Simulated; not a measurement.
## Electronic structure of Ga$_{17}$N$_{18}$ (cell with a defect) in real space

```
Ga N
1.0
     4.82754    2.78718    5.24311
    -4.82754    2.78718    5.24311
     0.00000   -5.57436    5.24311
Ga N
17 18
Direct
  0.39133 0.72115 0.38891
  0.72135 0.05545 0.72458
  0.39135 0.05545 0.05459
  0.72134 0.39114 0.38890
  0.05566 0.72113 0.72460
  0.72161 0.72140 0.05486
  0.05485 0.05466 0.38811
  0.05566 0.39112 0.05460
  0.44232 0.77885 0.77558
  0.44280 0.11066 0.44410
  0.77905 0.44211 0.77558
  0.44232 0.44212 0.11230
  0.77814 0.77795 0.44468
  0.11086 0.11065 0.77606
  0.77814 0.11123 0.11140
  0.11084 0.44261 0.44411
  0.11142 0.77795 0.11140
  0.52828 0.52808 0.86152
  0.51455 0.84708 0.51379
  0.84728 0.18033 0.84781
  0.51455 0.18034 0.18052
  0.84727 0.51436 0.51379
  0.18053 0.84707 0.84781
  0.84776 0.84756 0.18101
  0.18078 0.18059 0.51404
  0.18053 0.51436 0.18053
  0.22060 0.58848 0.55386
  0.23716 0.90315 0.23659
  0.58869 0.22040 0.55384
  0.22062 0.22039 0.92193
  0.57007 0.56988 0.23709
  0.90336 0.90314 0.57041
  0.57009 0.90362 0.90332
  0.90334 0.23696 0.23660
  0.90384 0.56986 0.90333
```

Spin-polarised.

All numbers below come from DFT PBE, scalar-relativistic, plane waves, PAW.

The density is the valence pseudo-density of a PAW calculation; it isn't the true density close to the nuclei.

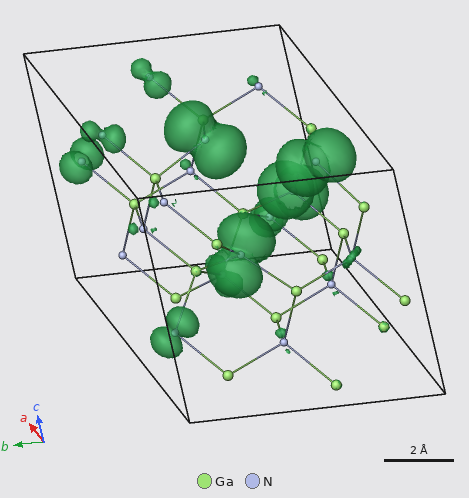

Figure 1. Isosurface of the magnetisation density (up minus down) at +0.03 e/Å³ (green), seen at an oblique angle. Sticks mark near contacts.

Where is the spin, and how is it ordered?

The largest spin moments sit on N: +0.4 μB (×4) in one cell of 35 atoms: parallel main moments (a ferromagnetic arrangement) in this solution. The cell of the calculation (35 atoms) carries 3.0 μB of net spin moment.

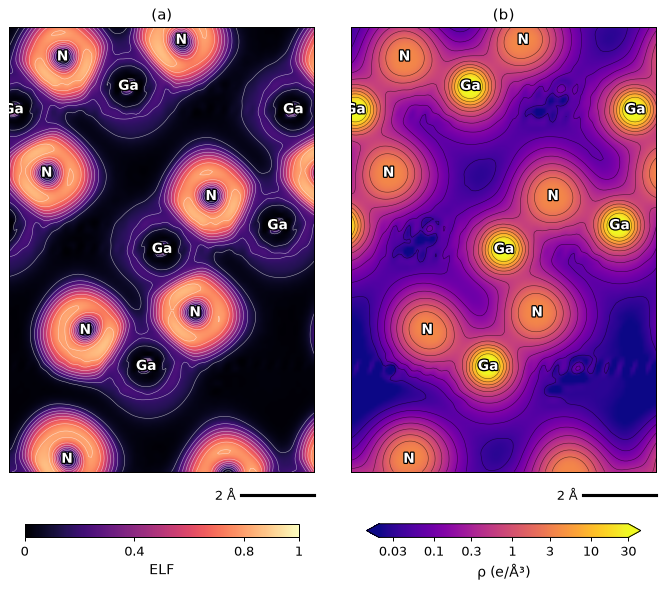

Figure 2. (a) electron localisation function; (b) valence pseudo-density on the (11̄0) plane of the calculation cell.

Read the bonding off the picture.

- Atoms in the plane: Ga and N.
- Ga–N (1.92 Å): the density is about 0.78 e/Å³ at the midpoint; the ELF peaks at about 0.85 in the valence shell of N, 0.6 Å from its nucleus, and is about 0.50 at the midpoint.
- Ga–N (1.96 Å): ρ at the midpoint is about 0.73 e/Å³; the ELF peaks at about 0.85 in the valence shell of N, 0.7 Å from its nucleus, and is about 0.50 at the midpoint.
- The density dies away to nearly zero in the voids.
- The ELF also peaks beside N, away from the bonds: non-bonding electrons, paired or unpaired.

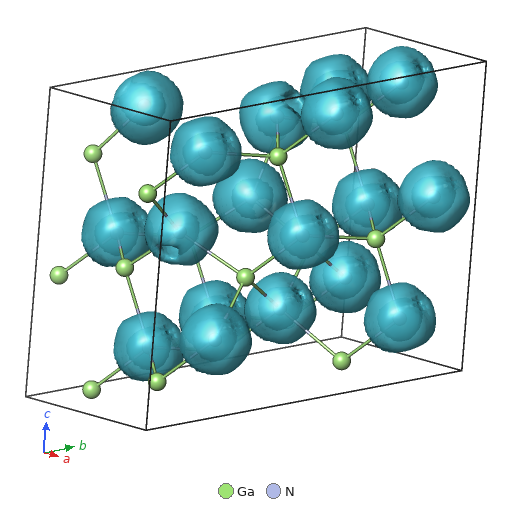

Figure 3. Isosurface of the ELF at 0.75 (cyan), seen slightly off an axis. Only the valence region is drawn (cores and ρ < 0.01 e/Å³ removed). Sticks mark near contacts.

Describe the localisation domains.

The surface consists of 18 regions wrapped around N (the valence shell of each), counted in one cell of 35 atoms. Regions shared between cells count once.

Does the calculation make it a metal, or give it a gap?

It is gapped, with a Kohn–Sham gap of 0.43 eV on the k-point mesh, an upper bound to the gap of this method.

Cost: the PBE relaxation behind this (35 atoms in its input) took 1.9 min of wall time on 8 threads of Arm Neoverse V1, with a peak memory of 3.1 GiB. Command: `dft run input.yaml --threads 8 --pin off --max-ram 16384MiB --backend cpu --events-out ev --progress --plain --runs-dir out`. The host was shared with other jobs. The program was a development build.
